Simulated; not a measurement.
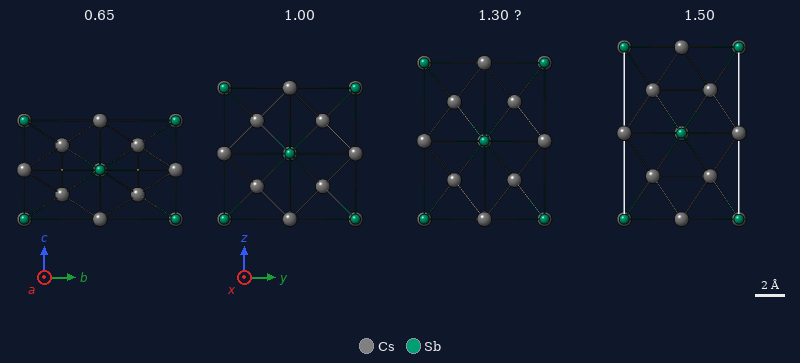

Crystalline Cs3Sb (Fm-3m): the ratio of the cell's length along z to its lengths across, counted as 1 for the reference, is changed at fixed volume (a tetragonal or Bain path), with the atoms kept at their fractional coordinates. x, y and z are the Cartesian axes of the input. The picture is a ball-and-stick view of the conventional cell (4 times the calculation's cell), seen along the a axis. Lengths and directions refer to the drawn axes.

These are results of DFT PBEsol, scalar-relativistic, plane waves, PAW, not measurements. Settings: plane-wave cutoff 420 eV; k-point mesh 6 × 6 × 6; occupations gaussian; smearing width 0.05 eV; no spin polarisation. Energies (free energies at the smearing named) are counted from the cell as listed in its source, which wasn't relaxed.

```json
{"axial ratio over its reference value": "0.650", "energy change (meV/atom)": "205.2"}
{"axial ratio over its reference value": "0.707", "energy change (meV/atom)": "96.6"}
{"axial ratio over its reference value": "0.780", "energy change (meV/atom)": "34.0"}
{"axial ratio over its reference value": "0.850", "energy change (meV/atom)": "10.7"}
{"axial ratio over its reference value": "0.920", "energy change (meV/atom)": "2.3"}
{"axial ratio over its reference value": "0.960", "energy change (meV/atom)": "0.5"}
{"axial ratio over its reference value": "1.000", "energy change (meV/atom)": "0.0"}
{"axial ratio over its reference value": "1.100", "energy change (meV/atom)": "2.6"}
{"axial ratio over its reference value": "1.200", "energy change (meV/atom)": "10.5"}
{"axial ratio over its reference value": "1.300", "energy change (meV/atom)": "?"}
{"axial ratio over its reference value": "1.414", "energy change (meV/atom)": "54.2"}
{"axial ratio over its reference value": "1.500", "energy change (meV/atom)": "85.6"}
```

Estimate the missing energy from the other rows, and compare with the calculation.

Answer. A straight line between the two neighbours gives 30.9 meV/atom. A cubic through the four nearest rows (1.100, 1.200, 1.414, 1.500) gives, with Lagrange weights, (−0.1815)(2.6) + (0.7103)(10.5) + (0.6922)(54.2) + (−0.2209)(85.6) = 25.6 meV/atom. The calculation gives 25.5 meV/atom, so the cubic is 0.1 meV/atom too high and the straight line 5.4 meV/atom too high, as the curve bends upwards here.

The whole profile:

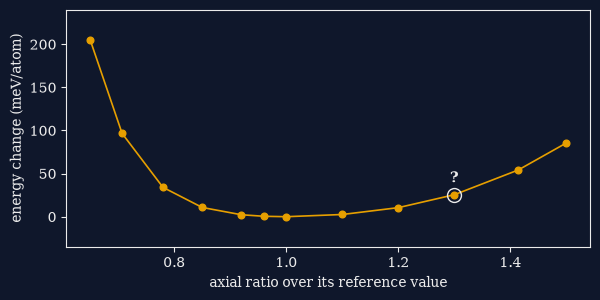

Run times: 12 of the runs behind this (PBEsol single point; inputs of 4 atoms) took 5.8 to 11 s of wall time each (median 9.9 s), on one thread (processor not recorded). The program was a development build.
